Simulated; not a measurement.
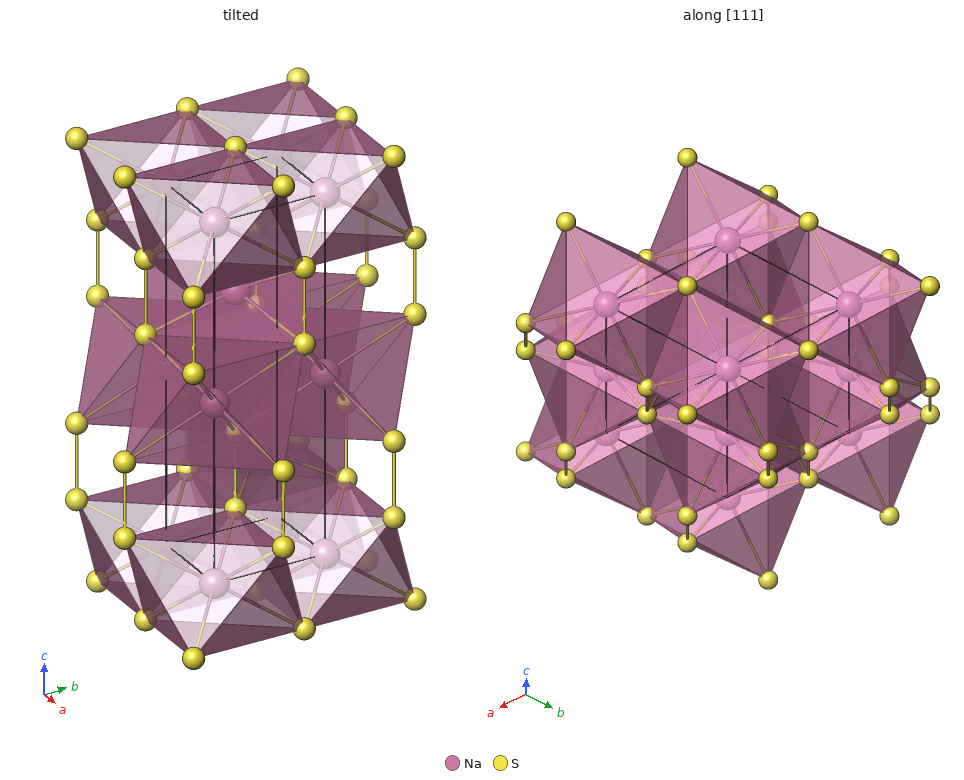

Structure drawing (polyhedral), viewed slightly off an axis and along [111]. The lines enclose the conventional unit cell; boundary atoms appear with their images. Some atoms of the next cells are drawn as well. Cell: a = 4.457 Å, b = 4.457 Å, c = 10.215 Å, α = 90.00°, β = 90.00°, γ = 120.00°.

- The formula is NaS.
- Space group: P6_3/mmc (No. 194). Lattice: primitive hexagonal.
- Content of the cell: 4 Na, 4 S (Z = 4).
- Na is surrounded by six S at about 2.8 to 3.0 Å. The neighbours of S are six Na and one S (about 2.8 to 3.0 Å to Na, 2.2 Å to S).
- With all bonds counted the structure is a three-dimensional framework. Leaving out the bonds to Na, what remains is separate S2 groups.

The cell started as a structure listed in the Materials Project. Earlier steps of the study, as a rule a relaxation of our own, may have changed the cell and positions, so they can lie some per cent off the listed ones. The program was used for an electronic-structure calculation on it.

Timing: the r2SCAN single point behind this (8 atoms in its input) took 5.2 s on 4 threads of Arm Neoverse V1, with a peak memory of 0.91 GiB. The host was shared with other jobs. The program was a development build.
